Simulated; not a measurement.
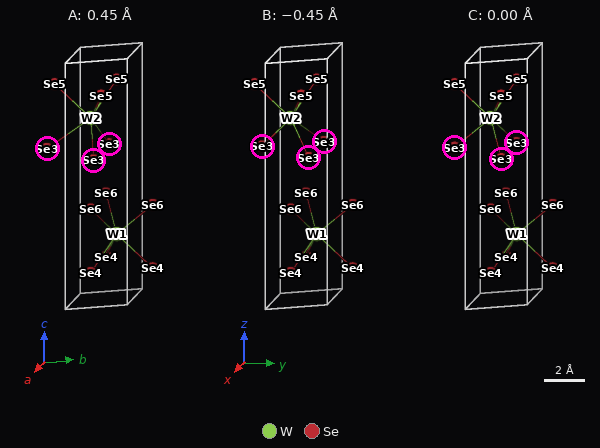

A scan of crystalline WSe$_{2}$ (P6_3/mmc): Se3 (one in each cell of 6 atoms) is moved along Cartesian [1 -1 0], all else fixed. The picture is a ball-and-stick view of the cell of the calculation, seen slightly off an axis. The ringed atoms are those of the scanned coordinate.

All numbers below come from DFT PBEsol, scalar-relativistic, plane waves, PAW. Settings: plane-wave cutoff 420 eV; k-point mesh 12 × 12 × 2; occupations gaussian; smearing width 0.05 eV; no spin polarisation. Energies (free energies at the smearing named) are counted from the cell as listed in its source, which wasn't relaxed.

**Rank the frames from lowest to highest energy.**

Lowest first: C (the displacement 0.00 Å, 0 meV/cell), B (the displacement −0.45 Å, 757 meV/cell), A (the displacement 0.45 Å, 1000 meV/cell). Over the whole scan: of the computed points the lowest is at the displacement 0.00 Å, 0 meV/cell. At the ends of the scan the energy is 757 meV/cell (−0.45 Å) and 1000 meV/cell (0.45 Å). A fit over the points gives a curvature at zero of about 8.8 eV/Å². The well is lopsided: at ±0.45 Å the energy is 1.3 times higher on the positive side. At the highest point the shortest interatomic distance is 2.23 Å, against 2.53 Å in the reference. The distortion takes the space group from P6_3/mmc to P1.

Limits of the set-up: without a dispersion correction the spacing of layers or molecules that only dispersion holds together is unreliable.

Cost: 10 of the runs behind this (PBEsol single point; inputs of 6 atoms) took 5.9 to 51 s of wall time each (median 37 s), on 2 threads of Arm Neoverse V2. Launch command: `dft run input.yaml --threads 2 --pin off --max-ram 5120MiB --backend cpu --events-out ev --progress --plain --runs-dir out`. The hosts were shared, and the program was a development build.
